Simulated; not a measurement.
## Two runs on NaBi

System: NaBi (P4/mmm, 2 atoms in the cell).
Method of the first run: DFT PBEsol, scalar-relativistic, plane waves, PAW, no spin polarisation.

The structure was made by swapping elements on the sites of another compound; it need not be a known phase. Text and figures count atoms from 1; the logs count them from 0 in places.

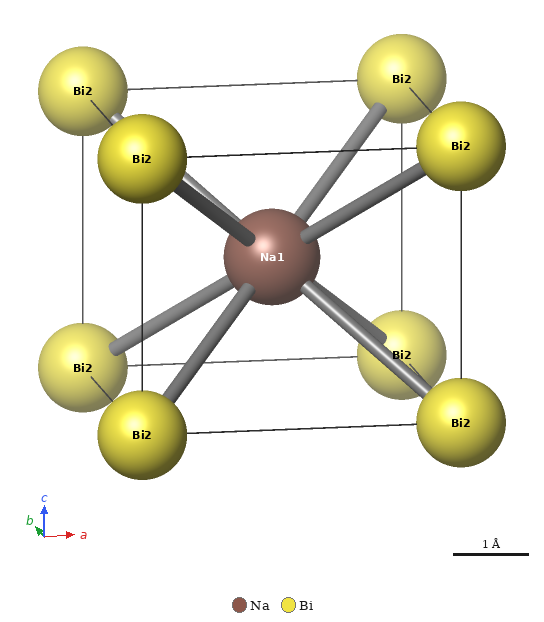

**Figure 1.** The structure (ball-and-stick view of the cell of the calculation, seen slightly off an axis; atoms are numbered from 1 in the order of the input).

## The input, the first run
```yaml
crystal:
  lattice:
    - [4.3727841703, 0.0, 0.0]
    - [0.0, 4.3727841703, 0.0]
    - [0.0, 0.0, 3.8126624692]
  atoms:
    - { symbol: Na, position: [0.5, 0.5, 0.5] }
    - { symbol: Bi, position: [0.0, 0.0, 0.0] }
basis:
  ecutwfc: 420
kpoints:
  mp_grid: { grid: [4, 4, 6] }
hamiltonian:
  xc: pbesol
scf:
  occupations: { method: gaussian, width: 0.1 }
output:
  forces: true
  stress: true
  eigenvalues: true
```

Launched with:
```bash
dft run input.yaml --threads 1 --pin off --max-ram 1331MiB --backend cpu --events-out ev --progress --plain --runs-dir out
```

Hardware: 1 thread of an x86-64 CPU, shared host.

## Output, shortened to warnings, some set-up lines, iterations and results (the first run)
```
Basis set: ecut = 420 eV, 1461 PW (Γ), exchange–correlation on 60×60×54 points (8 copies of the dense FFT grid, shifted against one another)
Symmetry: 16 space group operations
k-points: 24 of 96
Initial density: superposition of atomic densities (neutral atoms: chi_scale 0, normalization atom), corrected by the library's trained network
[...]
SCF iter   1: F=—  HF=-13718.090803 eV  |F-HF|=—  |Δ(HF+E_count)|=         —  Δρ=4.18e-3  dr2=2.74e-2  ethr=1.77e-3  ⟨swp⟩=5.6  Hψ=1860  notcnv=0
SCF iter   2: F=—  HF=-13718.080859 eV  |F-HF|=—  |Δ(HF+E_count)|=   9.94e-3  Δρ=2.06e-3  dr2=7.95e-3  ethr=1.14e-4  ⟨swp⟩=1.1  Hψ=578  notcnv=0
SCF iter   3: F=—  HF=-13718.077916 eV  |F-HF|=—  |Δ(HF+E_count)|=   2.94e-3  Δρ=3.35e-4  dr2=7.63e-5  ethr=3.31e-5  ⟨swp⟩=2.0  Hψ=450  notcnv=0
SCF iter   4: F=—  HF=-13718.077897 eV  |F-HF|=—  |Δ(HF+E_count)|=   1.86e-5  Δρ=1.21e-4  dr2=9.39e-6  ethr=3.18e-7  ⟨swp⟩=2.1  Hψ=587  notcnv=0
SCF iter   5: F=—  HF=-13718.077899 eV  |F-HF|=—  |Δ(HF+E_count)|=   1.48e-6  Δρ=2.56e-5  dr2=9.69e-7  ethr=3.91e-8  ⟨swp⟩=1.9  Hψ=534  notcnv=0
SCF iter   6: F=-13718.077899 eV  HF=-13718.077899 eV  |F-HF|=7.65e-9  |Δ(HF+E_count)|=   1.63e-8  Δρ=4.93e-6  dr2=1.93e-8  ethr=4.17e-10  ⟨swp⟩=7.2  Hψ=1887  notcnv=0
SCF 1 converged in 6 iterations: F = -13718.077899 eV  dr2 = 1.93e-8
SCF converged after 6 iterations
Free energy (F): -13718.077899 eV
Harris-Foulkes:  -13718.077899 eV  (|F-HF|=7.65e-9)
Internal energy: -13718.072921 eV  (E = F + TS)
E sigma→0 (E₀):  -13718.075410 eV
Entropy (-TS):   -0.004977 eV (-2.489 meV/atom)
Fermi energy:    4.904655 eV
--- Per-component energies (eV) ---
  E_band       = -381.946283
  E_kinetic    = 420.352105
  E_local      = -3035.376648  (includes V_loc(G=0)·N_el)
  E_nonlocal   = 676.767827
  E_hartree    = 1036.847355
  E_xc         = -186.310492
  E_vxc        = -190.725116  (∫ρ·V_xc dr)
  E_paw        = -10763.154084  (= ΣΔE_a)
  E_vpaw       = -326.658619  (= ΣTr[D̂ρ^β])
  E_aug_tail   = -0.000477  (compensation charges beyond the density's cutoff)
  E_ewald      = -1867.342953
  E_core_change = 0.144446  (= ΣΔE_core)
  E_smearing   = -0.004977  (= −TS)
  E_closure    = -0.000000  (closes the sum)
  Σ components = -13718.077899   (vs F -13718.077899, Δ=0.00e0)
--- Forces (eV/Å), atoms counted from 1 ---
  atom   1  Na     0.00000000     0.00000000     0.00000000
  atom   2  Bi    -0.00000000     0.00000000     0.00000000
  max |Σ_I F_I| component: 1.27e-29 eV/Å
--- Stress (GPa, compression-positive) ---
       -4.897062       0.000000       0.000000
        0.000000      -4.897062       0.000000
        0.000000       0.000000      -5.553286
  P = ⅓ Tr σ = -5.1158 GPa (-51.158 kbar)
```

The second run used a changed input.

## The two runs side by side

```csv
quantity,the first run,the second run
outcome,converged,converged
free energy per atom (eV),−6859.0389,−6859.0092
"energy per atom, smearing taken to zero (eV)",−6859.0377,−6859.0080
gap on the mesh (eV),0.00,0.00
pressure (GPa),−5.12,−4.82
largest force (eV/Å),0.000,0.000
SCF iterations,6,7
irreducible k-points,24,147
plane waves at Γ,1461,1461
wall time (shared host),3.1 s,15 s
```

What was changed in the input?

The change (lines with − go, lines with + come):
```diff
-  mp_grid: { grid: [4, 4, 6] }
+  mp_grid: { grid: [10, 10, 12] }
```

The free energy of the second run is 29.7 meV per atom higher, which measures how much it depends on this numerical setting. The pressure goes from −5.12 to −4.82 GPa. The SCF takes 7 iterations against 6. The irreducible k-points go from 24 to 147.

## Output, shortened to warnings, some set-up lines, iterations and results (the second run)
```
Basis set: ecut = 420 eV, 1461 PW (Γ), exchange–correlation on 60×60×54 points (8 copies of the dense FFT grid, shifted against one another)
Symmetry: 16 space group operations
k-points: 147 of 1200
Initial density: superposition of atomic densities (neutral atoms: chi_scale 0, normalization atom), corrected by the library's trained network
[...]
SCF iter   1: F=—  HF=-13718.020536 eV  |F-HF|=—  |Δ(HF+E_count)|=         —  Δρ=1.74e-3  dr2=1.65e-3  ethr=1.77e-3  ⟨swp⟩=5.6  Hψ=11272  notcnv=0
SCF iter   2: F=—  HF=-13718.018634 eV  |F-HF|=—  |Δ(HF+E_count)|=   1.90e-3  Δρ=8.49e-4  dr2=7.55e-4  ethr=6.89e-6  ⟨swp⟩=2.4  Hψ=5140  notcnv=0
SCF iter   3: F=—  HF=-13718.018528 eV  |F-HF|=—  |Δ(HF+E_count)|=   1.06e-4  Δρ=2.72e-4  dr2=1.28e-4  ethr=3.14e-6  ⟨swp⟩=2.0  Hψ=3919  notcnv=0
SCF iter   4: F=—  HF=-13718.018513 eV  |F-HF|=—  |Δ(HF+E_count)|=   1.51e-5  Δρ=1.25e-4  dr2=3.51e-5  ethr=5.32e-7  ⟨swp⟩=2.1  Hψ=2997  notcnv=0
SCF iter   5: F=—  HF=-13718.018477 eV  |F-HF|=—  |Δ(HF+E_count)|=   3.57e-5  Δρ=3.98e-5  dr2=2.79e-6  ethr=1.46e-7  ⟨swp⟩=2.0  Hψ=2772  notcnv=0
SCF iter   6: F=—  HF=-13718.018476 eV  |F-HF|=—  |Δ(HF+E_count)|=   5.99e-7  Δρ=1.25e-5  dr2=1.75e-7  ethr=1.16e-8  ⟨swp⟩=2.0  Hψ=2742  notcnv=0
SCF iter   7: F=-13718.018476 eV  HF=-13718.018476 eV  |F-HF|=9.41e-9  |Δ(HF+E_count)|=   1.15e-8  Δρ=4.94e-6  dr2=1.87e-8  ethr=4.17e-10  ⟨swp⟩=6.4  Hψ=10094  notcnv=0
SCF 1 converged in 7 iterations: F = -13718.018476 eV  dr2 = 1.87e-8
SCF converged after 7 iterations
Free energy (F): -13718.018476 eV
Harris-Foulkes:  -13718.018476 eV  (|F-HF|=9.41e-9)
Internal energy: -13718.013325 eV  (E = F + TS)
E sigma→0 (E₀):  -13718.015900 eV
Entropy (-TS):   -0.005152 eV (-2.576 meV/atom)
Fermi energy:    4.834782 eV
--- Per-component energies (eV) ---
  E_band       = -381.509109
  E_kinetic    = 420.504415
  E_local      = -3035.830932  (includes V_loc(G=0)·N_el)
  E_nonlocal   = 676.766636
  E_hartree    = 1037.220596
  E_xc         = -186.372869
  E_vxc        = -190.800619  (∫ρ·V_xc dr)
  E_paw        = -10763.102186  (= ΣΔE_a)
  E_vpaw       = -326.582512  (= ΣTr[D̂ρ^β])
  E_aug_tail   = -0.000477  (compensation charges beyond the density's cutoff)
  E_ewald      = -1867.342953
  E_core_change = 0.144446  (= ΣΔE_core)
  E_smearing   = -0.005152  (= −TS)
  E_closure    = -0.000000  (closes the sum)
  Σ components = -13718.018476   (vs F -13718.018476, Δ=0.00e0)
--- Forces (eV/Å), atoms counted from 1 ---
  atom   1  Na     0.00000000    -0.00000000     0.00000000
  atom   2  Bi     0.00000000     0.00000000     0.00000000
  max |Σ_I F_I| component: 5.69e-29 eV/Å
--- Stress (GPa, compression-positive) ---
       -4.610930       0.000000       0.000000
        0.000000      -4.610930       0.000000
        0.000000       0.000000      -5.229644
  P = ⅓ Tr σ = -4.8172 GPa (-48.172 kbar)
```

For both runs: Spin–orbit coupling is left out, which matters for Bi. For the first run: The cell is under a tension of 5.1 GPa at this level, so it is not at its volume of zero pressure.
